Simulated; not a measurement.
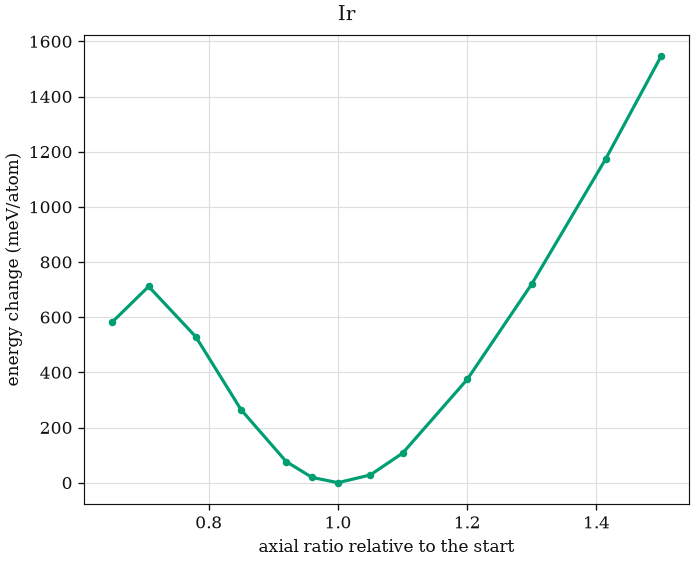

Plotted: energy change against relative axial ratio for Ir, space group Fm-3m (No. 225).

The given structure:
```xyz
1
Lattice="0.0000 1.9197 1.9197 1.9197 0.0000 1.9197 1.9197 1.9197 0.0000" Properties=species:S:1:pos:R:3 pbc="T T T"
Ir    0.0000    0.0000    0.0000
```

How it was computed, with an electronic-structure code: deformation of a crystal at fixed volume, lengths along the axis scaled against those across it, fractional coordinates fixed, by plane-wave density functional theory with PAW datasets, free energies less that of the undisturbed cell, pressure positive in compression; scalar-relativistic. Level: r2SCAN, no spin polarisation.

- wave cutoff: 500 eV
- k mesh: 24×24×24
- occupations: Gaussian
- smearing width: 0.15 eV
- k shift: (0, 0, 0) (mesh steps)
- start: as given
- path: tetragonal
- axis direction: (0, 0, 1) (Cartesian unit vector)

From this curve and the settings, what does the calculation give for the pressure at the same points?

The pressure goes from 12.6 GPa at relative axial ratio 0.650 to 49.4 GPa at 1.500, not monotonically, with a low of 1.5 GPa at 1.000.

```
axial ratio relative to the start  pressure (GPa)
                            0.650            12.6
                            0.707            14.5
                            0.780            11.2
                            0.850             6.4
                            0.920             3.0
                            0.960             1.9
                            1.000             1.5
                            1.050             2.1
                            1.100             3.9
                            1.200            10.4
                            1.300            20.5
                            1.414            35.5
                            1.500            49.4
```

Note: reference crystal is not relaxed.

Cost: 13 of the runs behind this (r2SCAN single point) needed 8.5 to 22 s of wall time each (median 17 s), on one thread of AMD EPYC 7R43 (Zen 3). Launch command: `dft run input.yaml --threads 1 --pin off --max-ram 2560MiB --backend cpu --events-out ev --progress --plain --runs-dir out`. The hosts were shared, and the program was a development build.
